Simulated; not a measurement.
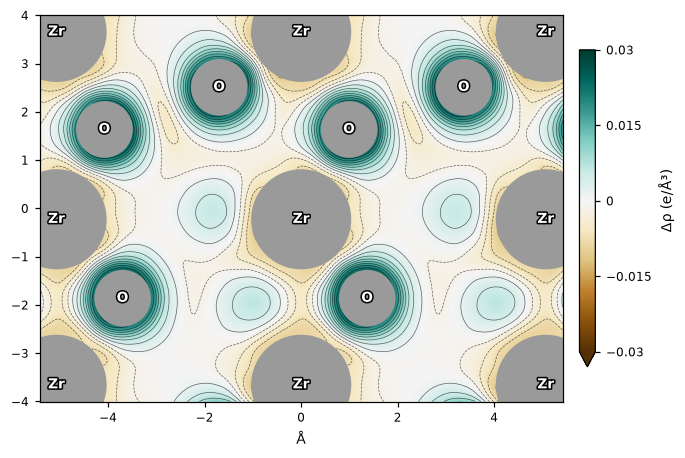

ZrO2: difference of two self-consistent densities at the same geometry, ρ(r2SCAN) − ρ(PBE), on the (101) plane of the conventional cell. Grey discs cover the cores, where the PAW densities can't be compared. Cores are masked to 1.0 Å (Zr) and 0.6 Å (O).

Space group Pca2_1. This isn't the usual form at ambient conditions.

Both runs: unnamed code, scalar-relativistic, plane waves and PAW, same cutoff, k-points and PAW files (made with PBE).

What differs between the two levels of theory?

Answer. Against PBE, and outside the masked cores, the largest gain lies at the edge of the masked core of O, and the largest loss lies at the edge of the masked core of Zr. Bader charges are Zr +2.60 and O −1.30 e with PBE and Zr +2.69 and O −1.35 e with r2SCAN. At this volume the pressure is 6 GPa with PBE and 3 GPa with r2SCAN. The gap on the mesh is 3.88 eV with PBE and 4.40 eV with r2SCAN.

Run times: 67 s (r2SCAN) and 61 s (base cell), on 2 threads of Intel(R) Xeon(R) 6975P-C (Granite Rapids), with other jobs on the host.
